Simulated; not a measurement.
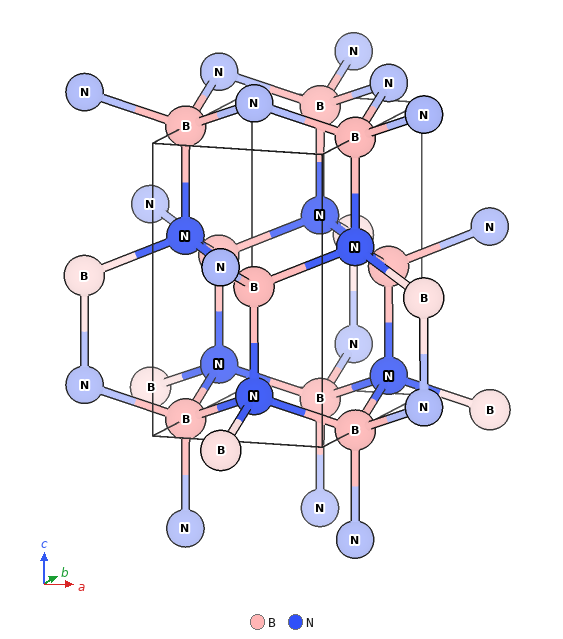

View slightly off an axis, drawn as a ball-and-stick model. Thin lines show the conventional unit cell, with boundary atoms drawn in all their periodic places. Atoms just outside the outline that bond to atoms inside are added, in fainter colours.

BN, space group Cmc2_1 (No. 36), a = 2.544 Å, b = 4.188 Å, c = 4.208 Å, α = 90.00°, β = 90.00°, γ = 90.00°. The structure was taken from a structure as deposited in the Crystallography Open Database. The cell was then strained or its atoms displaced on purpose. It went into a calculation with the program.

This one geometry was computed with an electronic-structure code (DFT, plane waves, PAW) at three levels of theory: r2SCAN, HSE06 and PBE. It was relaxed with r2SCAN and then strained.

> Which level gives the highest pressure at this volume, and what does that say about its equilibrium volume?

Highest: PBE (26.8 GPa), which points to the largest equilibrium volume. Lowest, with the smallest volume: HSE06 (17.6 GPa). Levels within 0.5 GPa of each other can't be told apart.

> How does the band gap change with the level of theory?

PBE: a gap of 4.74 eV, indirect; r2SCAN: a gap of 5.29 eV, indirect; HSE06: a gap of 6.08 eV, indirect.

> Collect the results in a table.

| level | cutoff (eV) | k-mesh of the run's cell | gap (eV) | pressure (GPa) |
| --- | --- | --- | --- | --- |
| r2SCAN | 500 | 12×12×6 | 5.29 | 22.3 |
| HSE06 | 420 | 9×9×4 | 6.08 | 17.6 |
| PBE | 420 | 12×12×6 | 4.74 | 26.8 |

Gaps are taken on the k-mesh or band path of each run.

Wall time of the runs with 4 atoms in the input: PBE single point, 4.1 s; r2SCAN single point, 8.2 s; HSE06 single point, 86 s. They ran on 4 threads of Intel Xeon at 2.5 GHz (Skylake/Cascade Lake). Launch command: `dft run input.yaml --threads 4 --pin off --max-ram 4608MiB --backend cpu --events-out ev --progress --plain --runs-dir out`. The times give a sense of scale, and aren't a controlled comparison. The hosts were shared, so the times are rough. The program was a development build.
